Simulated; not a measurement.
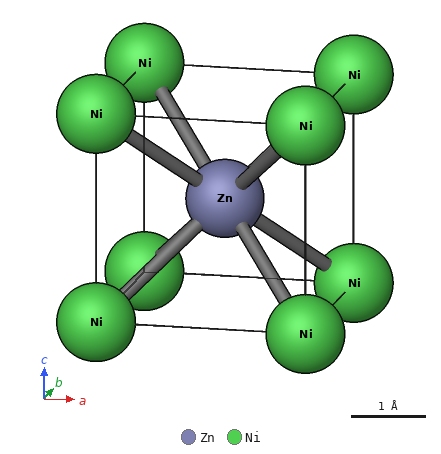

Drawn in the ball-and-stick manner and seen slightly off an axis. The lines enclose the conventional unit cell; boundary atoms appear with their images.

Counted as bonded: Ni–Zn up to 2.82 Å (cut-off distances).

**Formula?**

ZnNi. The cell holds 1 Zn, 1 Ni, counting shared atoms by their share.

**Which Bravais lattice does it have?**

Primitive cubic.

**Name the space group.**

Pm-3m (No. 221), with Zn on 1b and Ni on 1a.

**Which textbook structure type do you recognise?**

Caesium chloride (CsCl, B2) type.

**What is Zn bonded to?**

Each Zn has eight Ni in a cubic arrangement at about 2.5 Å.

**In how many dimensions do the bonds extend?**

The bonds build a three-dimensional framework.

Origin of the cell: a structure as deposited in the Crystallography Open Database. Earlier steps of the study may have refined or changed the cell and positions. It was run through an electronic-structure code as a DFT input.

The run behind this (2 atoms in its input) took 4.8 min of wall time on one thread (processor not recorded). The program was a development build.
